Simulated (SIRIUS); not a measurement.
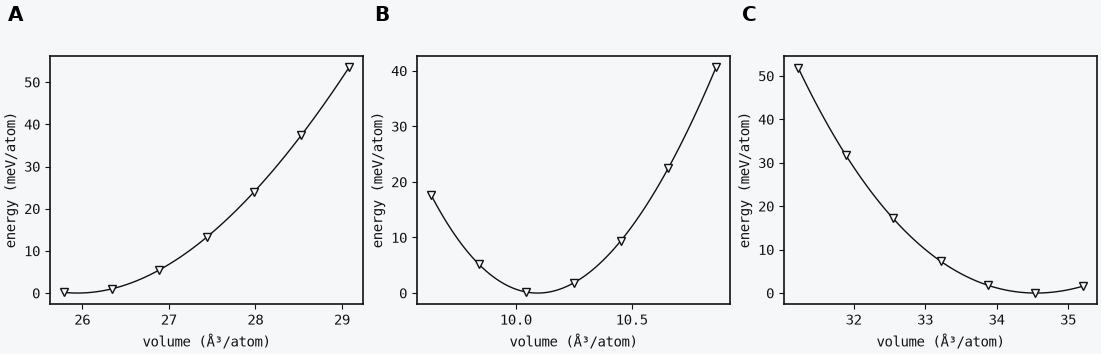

Each panel shows the energy against volume for one of these solids: HgTe, F-43m (No. 216); PbS, P-6m2 (No. 187); ZrB₂, P6/mmm (No. 191).

How it was computed, with SIRIUS 7.12.0: plane-wave DFT, no spin polarisation; energies at scaled volumes of the given cell, shape and fractions fixed, counted from the fit's minimum, third-order Birch-Murnaghan fit. Level: PBEsol.

Match the panels to the solids.

Answer. A is PbS (energy from 0.16 meV/atom to 53.48 meV/atom, V0 25.94 Å³/atom, B0 53.7 GPa); B is ZrB₂ (energy from 0.20 meV/atom to 40.60 meV/atom, V0 10.09 Å³/atom, B0 250 GPa); C is HgTe (energy from 0.00 meV/atom to 51.93 meV/atom, V0 34.55 Å³/atom, B0 42.2 GPa).

For HgTe, limits of the calculation: spin-orbit coupling left out, heavy elements.

For PbS, limits of the calculation: spin-orbit coupling left out, heavy elements; the atomic fractions, and in a volume scan the shape, are frozen while scaling, which makes layered, chain and framework solids too stiff.

For ZrB₂, limits of the calculation: the atomic fractions, and in a volume scan the shape, are frozen while scaling, which makes layered, chain and framework solids too stiff.

Run times: 3 timed runs behind this (PBEsol equation of state; inputs of 2 to 3 atoms) needed 2.3 to 10 min of wall time each, on one thread of various AMD EPYC and Intel Xeon processors. The hosts were shared with other jobs.
